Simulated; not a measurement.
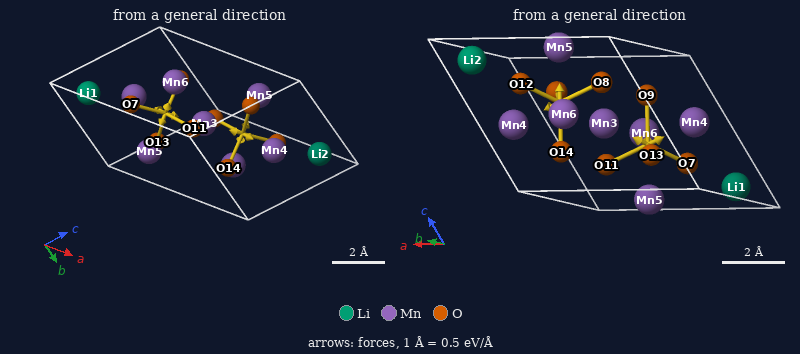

Spheres-only drawing of the structure, looking from two general directions. The parallelepiped is the simulation cell. The arrows are the computed forces on the atoms.

System: LiMn₂O₄. Method: DFT, PAW plane waves, r2SCAN; an energy cutoff of 500 eV, 7×7×7 k-mesh, Fermi-Dirac smearing of 0.014 eV, no spin polarisation (a spin-restricted run, not always the ground state).

Q: Is this an equilibrium geometry?

A: No. The atoms still feel forces of up to about 0.96 eV/Å, far above a usual threshold of 0.01 to 0.03 eV/Å.

About the cell: it is a structure as deposited in the Crystallography Open Database, scaled to 102.2 % of the listed volume, and it is unrelaxed. An electronic-structure calculation with the program was run on it.

Run time: the run behind this (14 atoms in its input) took 2.4 min (wall time) on one thread (processor not recorded). The program was a development build.
